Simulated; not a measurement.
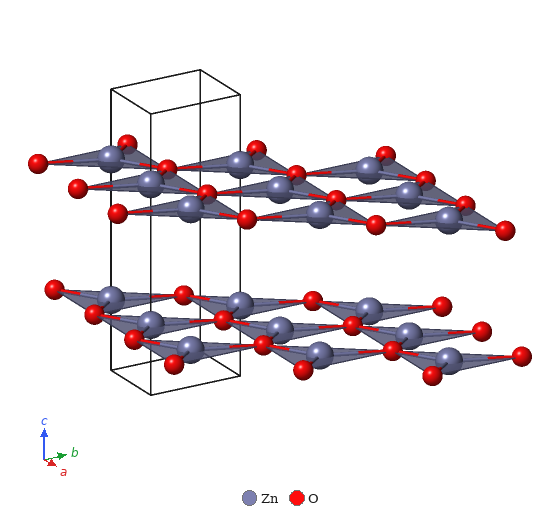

Polyhedra are drawn about Zn (bonds: O–Zn below 2.1 Å); other atoms are plain spheres.

ZnO (space group P6_3/mmc, No. 194). Coordinates: the input geometry of an electronic-structure calculation (not necessarily at equilibrium).

Question: What figure surrounds each Zn atom, and what does it share with the other drawn polyhedra?

Answer: Zn: ZnO3 triangle, sharing corners with six neighbours.

Question: How do these polyhedra hang together as a whole?

Answer: They form layers of corner-sharing triangles parallel to (001).

Time and hardware: the LDA single point behind this (4 atoms in its input) took 3.3 s of wall time on one thread (processor not recorded). The program was a development build.
